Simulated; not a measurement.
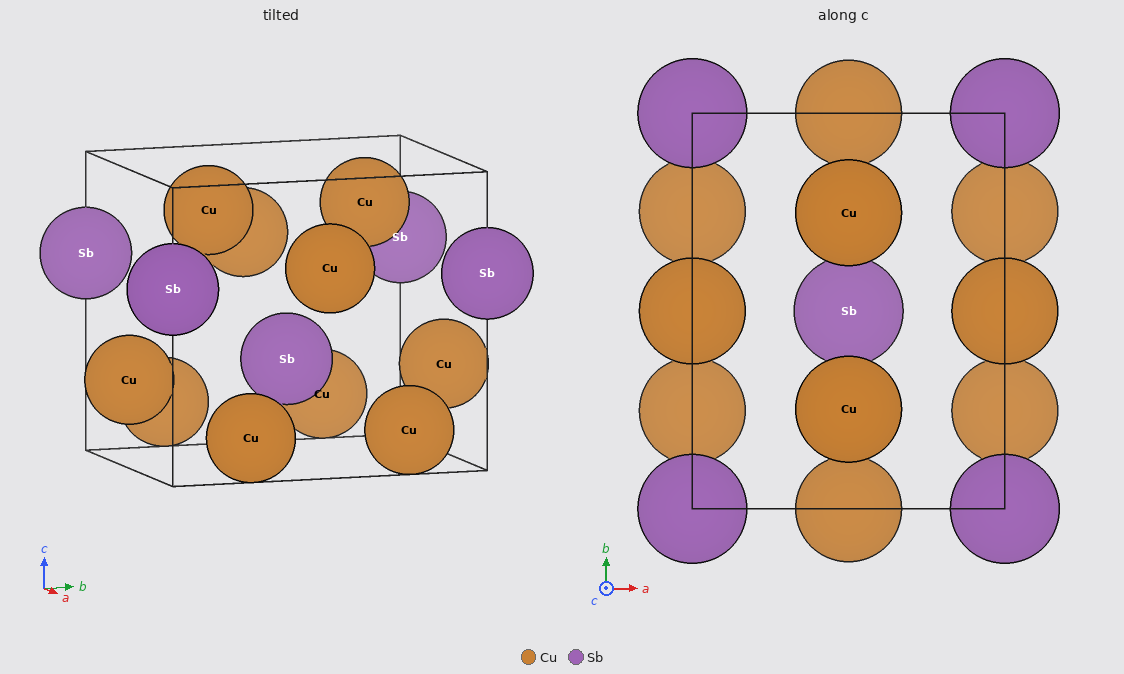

An orthographic spheres-only view of the structure, slightly off an axis and along the c axis. Thin lines show the conventional unit cell, with boundary atoms drawn in all their periodic places.

Cell: a = 4.34 Å, b = 5.50 Å, c = 4.98 Å, α = 90.00°, β = 90.00°, γ = 90.00°.

Question: What ratio of elements does the structure have?

Answer: Cu3Sb. The cell holds 6 Cu, 2 Sb, counting shared atoms by their share.

Question: State the space group and its number.

Answer: Pmmn (No. 59), with Cu on 2b, Cu on 4e and Sb on 2a.

The cell started as a structure listed in the Materials Project. Earlier steps of the study may have refined or changed the cell and positions. A calculation with the program used it as input.

Cost: the PBE single point behind this (8 atoms in its input) took 15 s on one thread of Arm Neoverse V2, with a peak memory of 0.51 GiB. The host was shared, so the time is rough. The program was a development build.
